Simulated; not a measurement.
A periodic structure is given below.

```yaml
crystal:
  lattice:
    - [4.01707, 0.00000, 0.00000]
    - [0.00000, 4.01707, 0.00000]
    - [0.00000, 0.00000, 5.24400]
  atoms:
    - { symbol: Ca, position: [0.00000, 0.00000, 0.00000] }
    - { symbol: F, position: [0.00000, 0.50000, 0.25000] }
    - { symbol: F, position: [0.50000, 0.00000, 0.25000] }
    - { symbol: Ca, position: [0.50000, 0.50000, 0.50000] }
    - { symbol: F, position: [0.50000, 0.00000, 0.75000] }
    - { symbol: F, position: [0.00000, 0.50000, 0.75000] }
```

**Describe what this structure looks like.**

Formula: CaF2. It belongs to space group I4/mmm (No. 139) and has a body-centred tetragonal lattice. With Z = 2, the cell contains 2 Ca, 4 F. Around each Ca lie eight F in a cubic arrangement at 2.40 Å. About every F there are four Ca in a tetrahedral arrangement at 2.40 Å. The bonds build a three-dimensional framework.

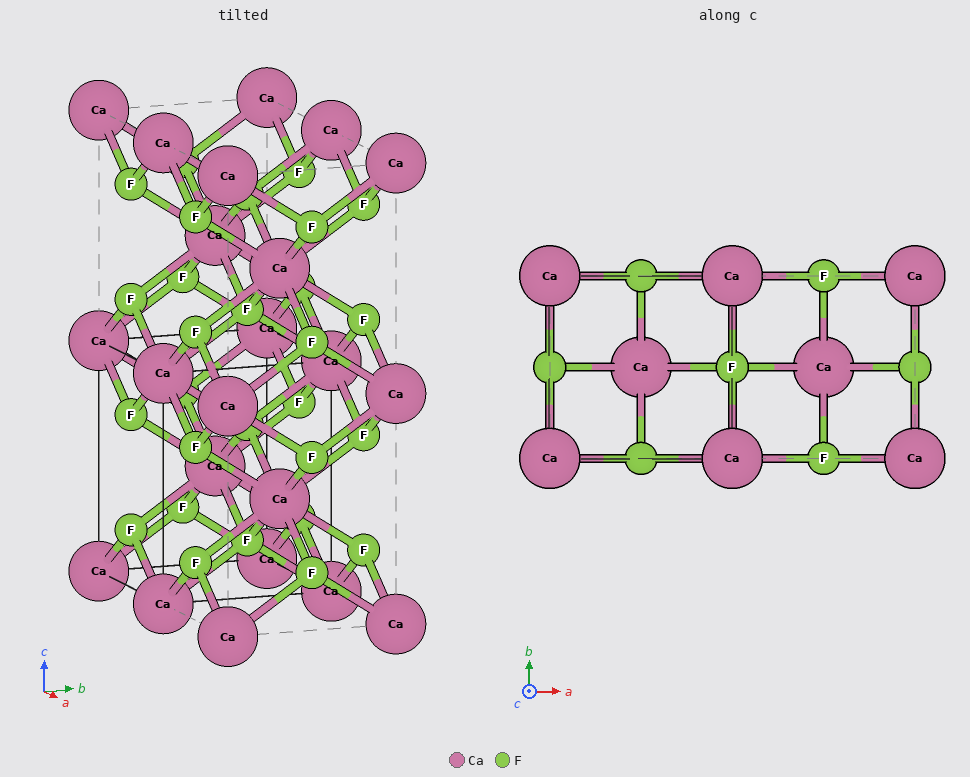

Structure drawing (ball-and-stick), viewed slightly off an axis and along the c axis. 2×1×2 cells are drawn; the solid outline is the conventional unit cell.

Provenance: a structure as deposited in the Crystallography Open Database. The cell was then strained or its atoms displaced on purpose. It went into a calculation with the program.

The r2SCAN single point behind this (3 atoms in its input) took 5.5 s (wall time) on one thread of Arm Neoverse V2, with a peak memory of 0.43 GiB. Launch command: `dft run input.yaml --threads 1 --pin off --max-ram 2560MiB --backend cpu --events-out ev --progress --plain --runs-dir out`. The host was shared with other jobs. The program was a development build.
